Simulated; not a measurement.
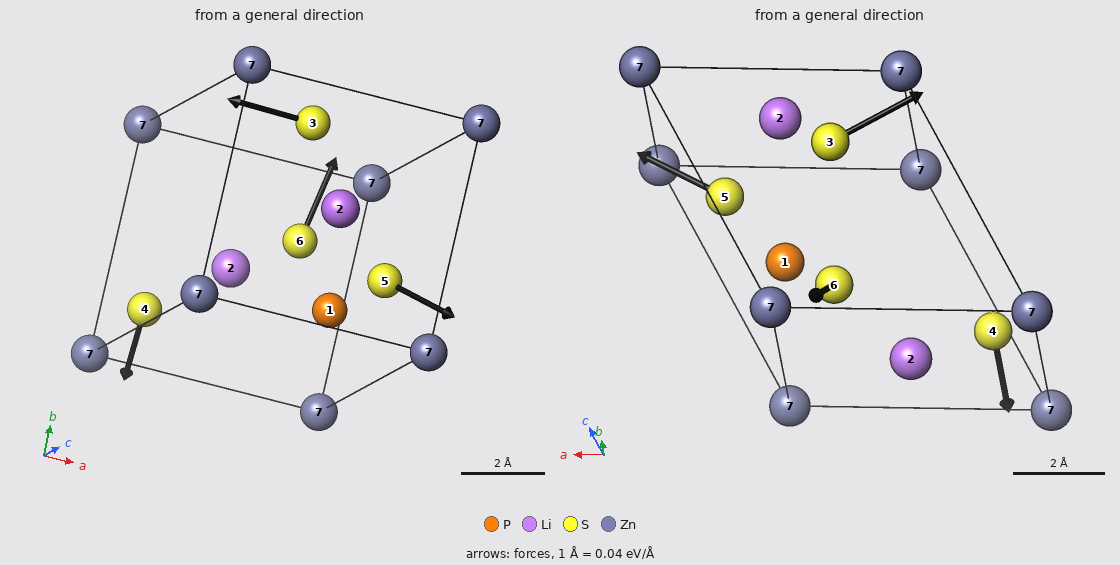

Drawn in the spheres-only manner and seen from two general directions. The simulation cell is drawn as a box. The arrows are the computed forces on the atoms.

System: LiZnPS4. Computational set-up: unnamed code, DFT, PAW plane waves, PBE, an energy cutoff of 420 eV, a 5×5×6 mesh of k-points, Fermi-Dirac smearing of 0.1 eV, no spin polarisation.

Is the structure at a minimum of the energy?

No. The atoms still feel forces of up to about 0.077 eV/Å, above a usual threshold of 0.01 to 0.03 eV/Å.

Find the atom with the largest force.

All S atoms, about 0.077 eV/Å.

The picture shows a structure as deposited in the Crystallography Open Database, scaled to 102.7 % of the listed volume; the geometry isn't optimised. It went into a calculation with the program.

Time and hardware: the run behind this (7 atoms in its input) took 1.8 min of wall time on one thread (processor not recorded). The program was a development build.
